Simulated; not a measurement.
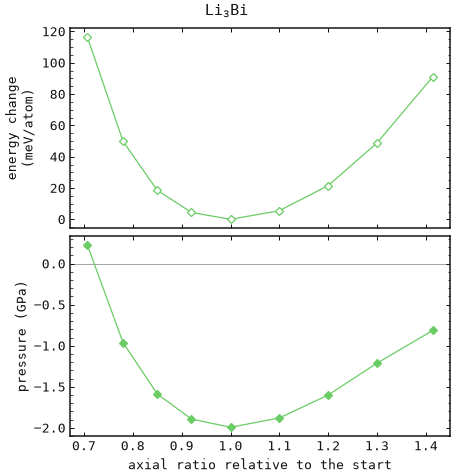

The plot gives the computed energy change and pressure against relative axial ratio for Li₃Bi, space group Fm-3m (No. 225).

Starting cell:
```yaml
crystal:
  lattice:
    - [0.00000, 3.34550, 3.34550]
    - [3.34550, 0.00000, 3.34550]
    - [3.34550, 3.34550, 0.00000]
  atoms:
    - { symbol: Li, position: [0.75000, 0.75000, 0.75000] }
    - { symbol: Li, position: [0.50000, 0.50000, 0.50000] }
    - { symbol: Li, position: [0.25000, 0.25000, 0.25000] }
    - { symbol: Bi, position: [0.00000, 0.00000, 0.00000] }
```

Computed with an electronic-structure code: deformation of a crystal at fixed volume, lengths along the axis scaled against those across it, fractional coordinates fixed, by plane-wave density functional theory with PAW datasets, free energies less that of the undisturbed cell, pressure positive in compression; scalar-relativistic. Level: LDA, no spin polarisation.

| setting | value |
| --- | --- |
| wave cutoff | 420 eV |
| k mesh | 10×10×10 |
| occupations | Gaussian |
| smearing width | 0.05 eV |
| k shift | (0, 0, 0) (mesh steps) |
| start | as given |
| path | tetragonal |
| axis direction | (0, 0, 1) (Cartesian unit vector) |

Question: At which relative axial ratio is the energy change least?

Answer: The lowest computed point is at relative axial ratio 1.000 (0 meV/atom).

Question: Read off the course of the pressure.

Answer: It goes from 0.226 GPa at relative axial ratio 0.707 to −0.814 GPa at 1.414, not monotonically, with a low of −1.993 GPa at 1.000, and changes sign near 0.72.

Keep in mind: gap closes along the scan on a mesh chosen for the insulator; reference crystal is not relaxed.

Time and hardware: 9 of the runs behind this (LDA single point; inputs of 4 atoms) took 3.7 to 7.6 s of wall time each (median 7.1 s), on one thread (processor not recorded). Launch command: `dft run input.yaml --threads 1 --pin off --max-ram 1228MiB --backend cpu --events-out ev --progress --plain --runs-dir out`. The program was a development build.
